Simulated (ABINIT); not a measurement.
Positron calculation, with input and output: TaP

The run: positron calculation of TaP (4 atoms in the cell). Method and program: Kohn-Sham DFT of a periodic cell, PBEsol, JTH PAW PBE v2.0 (ABINIT 10.8.3).

The structure derives from a Materials Project entry. The run did not end well.

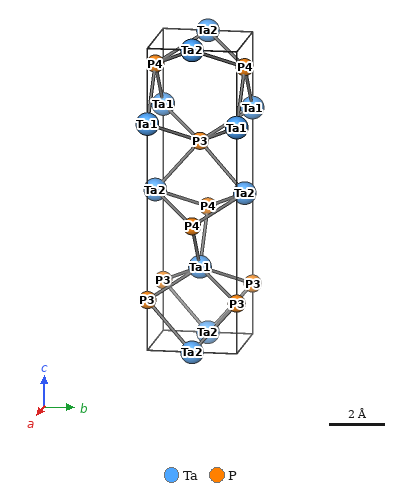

Figure 1. The input geometry (ball-and-stick view of the cell 2 times as large as that of the calculation, set on its symmetry axes, seen slightly off an axis; atoms are numbered from 1 in the order of the input). Near neighbours in the crystal (not all of them lie inside the picture): Ta has 6 P at 2.51 to 2.52 Å; P has 6 Ta at 2.51 to 2.52 Å.

**Input file**
```
# Datasets
ndtset 2

# Pseudopotentials
pp_dirpath "./"
pseudos "Ta.GGA_PBE-JTH.xml, P.GGA_PBE-JTH.xml"

# Structure
acell 6.1165052642 6.1165052642 6.1165052642 Angstrom
rprim
    -0.2706124606     0.2706124606     0.9238710907
     0.2706124606    -0.2706124606     0.9238710907
     0.2706124606     0.2706124606    -0.9238710907
ntypat 2
znucl 73 15
natom 4
typat 1 1 2 2
chkprim 0
chksymtnons 0
tolsym 1.0e-6
xred
   0.7493983000   0.7493983000            0.0
   0.4993983000   0.9993983000            1/2
   0.1666036900   0.1666036900            0.0
   0.9166036900   0.4166036900            1/2

# Plane-wave basis
ecut 20.0
pawecutdg 40.0
ecutsm 0.5

# Exchange and correlation
ixc -116133

# SCF cycle
nstep 80

# Output
iomode 3
prteig 0
prtebands 0
prtwf 0

# Dataset 1: electrons
kptopt1 1
ngkpt1 8 8 8
nshiftk1 1
shiftk1 0.0 0.0 0.0
nband1 22
occopt1 3
tsmear1 0.00183747
tolvrs1 1.0e-10
prtden1 1

# Dataset 2: positron in the electrons' density
positron2 1
ixcpositron2 11
getden2 1
kptopt2 0
nkpt2 1
kpt2 0.0 0.0 0.0
nband2 1
occopt2 2
occ2 1.0
posocc2 1.0
toldfe2 1.0e-9
optforces2 0
optstress2 0
prtden2 0
```

Launch command:
```bash
abinit run.abi > log 2>&1
```

**The program's output**
```
.Version 10.8.3 of ABINIT
 DATASET    1 : space group I4_1 m d (#109); Bravais tI (body-center tetrag.)
================================================================================
 Values of the parameters that define the memory need for DATASET  1.
     intxc =       0    ionmov =       0      iscf =      17    lmnmax =      18
     lnmax =       6     mgfft =      48  mpssoang =       3    mqgrid =    3001
     natom =       4  nloc_mem =       2    nspden =       1   nspinor =       1
    nsppol =       1      nsym =       8    n1xccc =       1    ntypat =       2
    occopt =       3   xclevel =       2
       mpw =        1801          nfft =      110592          nkpt =          59
 PAW method is used; the additional fine FFT grid is defined by:
   mgfftf=        72    nfftf =    373248
================================================================================
================================================================================

 DATASET    2 : space group I4_1 m d (#109); Bravais tI (body-center tetrag.)
================================================================================
 Values of the parameters that define the memory need for DATASET  2.
     intxc =       0    ionmov =       0      iscf =      17    lmnmax =      18
     lnmax =       6     mgfft =      48  mpssoang =       3    mqgrid =    3001
     natom =       4  nloc_mem =       2    nspden =       1   nspinor =       1
    nsppol =       1      nsym =       8    n1xccc =       1    ntypat =       2
    occopt =       2   xclevel =       2
       mpw =         905          nfft =      110592          nkpt =           1
 PAW method is used; the additional fine FFT grid is defined by:
   mgfftf=        72    nfftf =    373248
================================================================================
================================================================================

--------------------------------------------------------------------------------
------------- Echo of variables that govern the present computation ------------
--------------------------------------------------------------------------------
 -outvars: echo values of preprocessed input variables --------
            acell      1.1558519797E+01  1.1558519797E+01  1.1558519797E+01 Bohr
              amu      1.80947900E+02  3.09737620E+01
          chkprim           0
      chksymtnons           0
             ecut      2.00000000E+01 Hartree
           ecutsm      5.00000000E-01 Hartree
           getden1          0
           getden2          1
                       outvar_i_n : Printing only first  50 k-points.
              ixc     -116133
      ixcpositron1          1
      ixcpositron2         11
           jdtset        1    2
                       outvar_i_n : Printing only first  50 k-points.
           kptopt1          1
           kptopt2          0
         kptrlatt        8    0    0      0    8    0      0    0    8
          kptrlen1     5.00460717E+01
          kptrlen2     3.00000000E+01
            natom           4
            nband1         22
            nband2          1
           ndtset           2
            ngfft          48      48      48
          ngfftdg          72      72      72
             nkpt1         59
             nkpt2          1
            nstep          80
             nsym           8
           ntypat           2
                       prtocc : prtvol=0, do not print more k-points.
           occopt1          3
           occopt2          2
        optforces1          2
        optforces2          0
        optstress1          1
        optstress2          0
        pawecutdg      4.00000000E+01 Hartree
         positron1          0
         positron2          1
           prtden1          1
           prtden2          0
        prtebands           0
           prteig           0
            prtwf           0
            rprim     -2.7061246060E-01  2.7061246060E-01  9.2387109070E-01
                       2.7061246060E-01 -2.7061246060E-01  9.2387109070E-01
                       2.7061246060E-01  2.7061246060E-01 -9.2387109070E-01
           shiftk1     0.00000000E+00  0.00000000E+00  0.00000000E+00
           shiftk2     5.00000000E-01  5.00000000E-01  5.00000000E-01
          spgroup         109
           toldfe1     0.00000000E+00 Hartree
           toldfe2     1.00000000E-09 Hartree
           tolsym      1.00000000E-06
           tolvrs1     1.00000000E-10
           tolvrs2     0.00000000E+00
           tsmear1     1.83747000E-03 Hartree
           tsmear2     1.00000000E-02 Hartree
            typat      1  1  2  2
           useylm           1
                       outvars : Printing only first  50 k-points.
           xangst      1.6888925412E-16 -6.4849033776E-17  8.4694933368E+00
                       1.6552025398E+00  6.6263452362E-17  5.6440621419E+00
                       3.9497379002E-17 -1.6367509855E-17  1.8829090516E+00
                      -5.1237492289E-17  1.6552025398E+00  4.7083402465E+00
            xcart      3.1915443590E-16 -1.2254691337E-16  1.6005022832E+01
                       3.1278794832E+00  1.2521977712E-16  1.0665731686E+01
                       7.4639229005E-17 -3.0930110989E-17  3.5581824275E+00
                      -9.6824827804E-17  3.1278794832E+00  8.8974735734E+00
             xred      7.4939830000E-01  7.4939830000E-01  3.1428244533E-17
                       4.9939830000E-01  9.9939830000E-01  5.0000000000E-01
                       1.6660369000E-01  1.6660369000E-01  6.9870207998E-18
                       9.1660369000E-01  4.1660369000E-01  5.0000000000E-01
            znucl       73.00000   15.00000

================================================================================

 chkinp: Checking input parameters for consistency, jdtset=   1.

 chkinp: Checking input parameters for consistency, jdtset=   2.

================================================================================
== DATASET  1 ==================================================================

--- !DatasetInfo
iteration_state: {dtset: 1, }
dimensions: {natom: 4, nkpt: 59, mband: 22, nsppol: 1, nspinor: 1, nspden: 1, mpw: 1801, }
cutoff_energies: {ecut:  20.0, pawecutdg:  40.0, }
electrons: {nelect:   3.60000000E+01, charge:   0.00000000E+00, occopt:   3.00000000E+00, tsmear:   1.83747000E-03, }
meta: {optdriver: 0, ionmov: 0, optcell: 0, iscf: 17, paral_kgb: 0, }
...

 Real(R)+Recip(G) space primitive vectors, cartesian coordinates (Bohr,Bohr^-1):
 R(1)= -3.1278795  3.1278795 10.6785823  G(1)=  0.0000000  0.1598527  0.0468227
 R(2)=  3.1278795 -3.1278795 10.6785823  G(2)=  0.1598527  0.0000000  0.0468227
 R(3)=  3.1278795  3.1278795-10.6785823  G(3)=  0.1598527  0.1598527  0.0000000
 Unit cell volume ucvol=  4.1790119E+02 bohr^3
 Angles (23,13,12)=  1.48598570E+02  1.48598570E+02  4.50025278E+01 degrees

 Coarse grid specifications (used for wave-functions):

 getcut: wavevector=  0.0000  0.0000  0.0000  ngfft=  48  48  48
         ecut(hartree)=     20.000   => boxcut(ratio)=   2.06587

 Fine grid specifications (used for densities):

 getcut: wavevector=  0.0000  0.0000  0.0000  ngfft=  72  72  72
         ecut(hartree)=     40.000   => boxcut(ratio)=   2.18844

--- Pseudopotential description ------------------------------------------------
- pspini: atom type   1  psp file is ./Ta.GGA_PBE-JTH.xml
 Pseudopotential format is: paw10
 basis_size (lnmax)=  6 (lmn_size= 18), orbitals=   0   0   1   1   2   2
 Spheres core radius: rc_sph= 2.41973345
 Shapefunction is SIN type: shapef(r)=[sin(pi*r/rshp)/(pi*r/rshp)]**2
 Radius for shape functions =  2.11065461
 Compensation charge density is not taken into account in XC energy/potential

- pspini: atom type   2  psp file is ./P.GGA_PBE-JTH.xml
 Pseudopotential format is: paw10
 basis_size (lnmax)=  4 (lmn_size=  8), orbitals=   0   0   1   1
 Spheres core radius: rc_sph= 1.60765221
 Shapefunction is SIN type: shapef(r)=[sin(pi*r/rshp)/(pi*r/rshp)]**2
 Radius for shape functions =  1.60765221
 Compensation charge density is not taken into account in XC energy/potential

   5.56944071E+03                                ecore*ucvol(ha*bohr**3)
--------------------------------------------------------------------------------

================================================================================

--- !BeginCycle
iteration_state: {dtset: 1, }
solver: {iscf: 17, nstep: 80, nline: 4, wfoptalg: 10, }
tolerances: {tolvrs: 1.00E-10, }
...

     iter   Etot(hartree)      deltaE(h)  residm     nres2
 ETOT  1  -129.50132692638    -1.295E+02 2.506E+00 5.426E+00
 ETOT  2  -131.53363188828    -2.032E+00 5.688E-02 8.436E+00
 ETOT  3  -131.52675290448     6.879E-03 1.855E-02 2.749E+00
 ETOT  4  -131.52439559516     2.357E-03 1.106E-02 5.285E-01
 ETOT  5  -131.52448865104    -9.306E-05 4.291E-03 4.019E-02
 ETOT  6  -131.52450192211    -1.327E-05 3.577E-03 3.790E-04
```

**Outcome**

```tsv
quantity	value
outcome	stopped at the time limit
space group (tolerance 0.01 Å)	I4₁md (109)
hardware	1 thread of Arm Neoverse V2, 24 GiB of memory available, shared host
wall time	91 s
peak memory	0.29 GiB
```

The run was cut off by its time limit, so the output is incomplete. Points of doubt noted for this run: PAW basis incomplete for positron.
